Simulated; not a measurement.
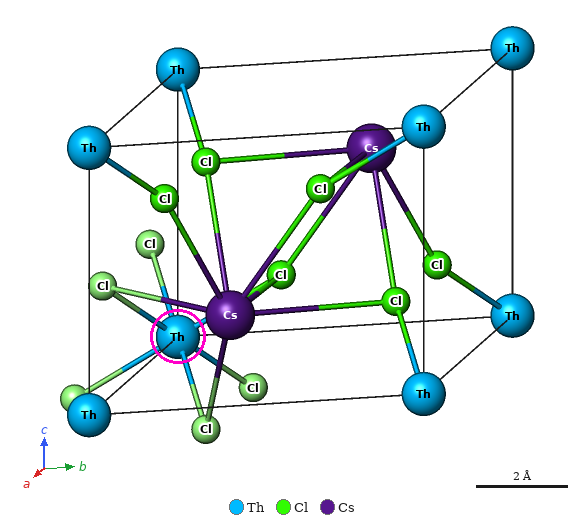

Ball-and-stick drawing of the structure, looking slightly off an axis. The frame is the conventional unit cell; atoms at its boundary are shown with their periodic copies. The neighbours of the ringed atom that lie outside the box are added in fainter colours.

Lattice: a = 7.661 Å, b = 7.661 Å, c = 6.075 Å, α = 90.00°, β = 90.00°, γ = 120.00°.

Which compound is drawn?

Cs₂ThCl₆. The cell holds 2 Cs, 1 Th, 6 Cl, counting shared atoms by their share.

Describe the circled atom and its bonds.

It is the only thorium atom in the cell, bonded to six Cl in an octahedral arrangement at about 2.8 Å.

What space-group symmetry does the structure have?

P-3m1 (No. 164), with Th on 1a, Cl on 6i and Cs on 2d.

How far does the bonding extend?

With all bonds counted the structure is a three-dimensional framework. Leaving out the bonds to Cs, what remains is separate ThCl6 groups.

Note that this is a structure as deposited in the Crystallography Open Database, scaled to 101.9 % of the listed volume, and that it hasn't been relaxed. It went into a calculation with the program.

At this level of theory the cell isn't at rest (force components up to 1.1 eV/Å), so its distances can differ from those at equilibrium, the more so the softer the solid.

Cost: the run behind this (9 atoms in its input) took 93 s of wall time on one thread (processor not recorded). The program was a development build.
